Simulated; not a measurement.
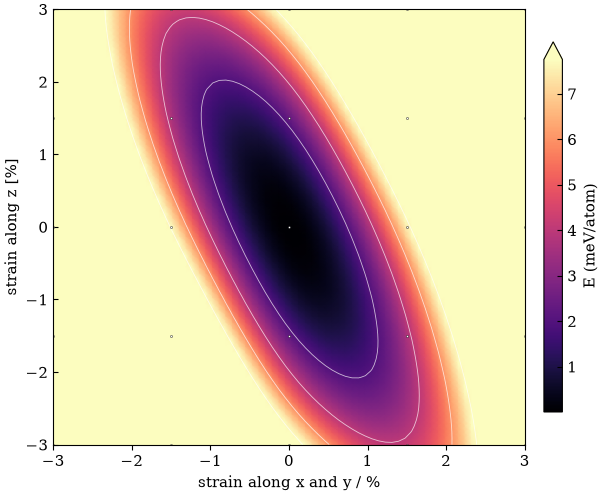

SiO2 (P6_422, No. 181; 9 atoms in the cell). The cell is strained homogeneously, by one strain along x and y and another along z, with fractional coordinates fixed (x along [1 0 0], z along [0 0 1] of the conventional cell). The first coordinate is: strain along x and y; the second: strain along z. The grid has 5 × 5 points. All energies are given in meV/atom relative to the lowest grid point. Method: DFT r2SCAN, scalar-relativistic, plane waves, PAW. Settings: cutoff 500 eV, k-mesh 6×6×4 in the order of the run's cell vectors, gaussian smearing 0.05 eV, no spin polarisation.

In the figure: a smooth colour map with a few white contour lines, dots at the grid points, one colour for all values above the top of the scale. Between grid points the surface is interpolated.

**Estimate the clamped-ion elastic constants that this map fixes.**

With the cell volume of 122.8 Å³, the curvatures of the interpolated surface at its minimum give C₁₁ + C₂₂ + 2C₁₂ ≈ 810 GPa, C₃₃ ≈ 240 GPa and C₁₃ + C₂₃ ≈ 330 GPa (clamped ions, Cartesian axes of the cell). A stretch of 1 % along z with free sides (kept equal in x and y) would change the in-plane lengths by about −0.41 %.
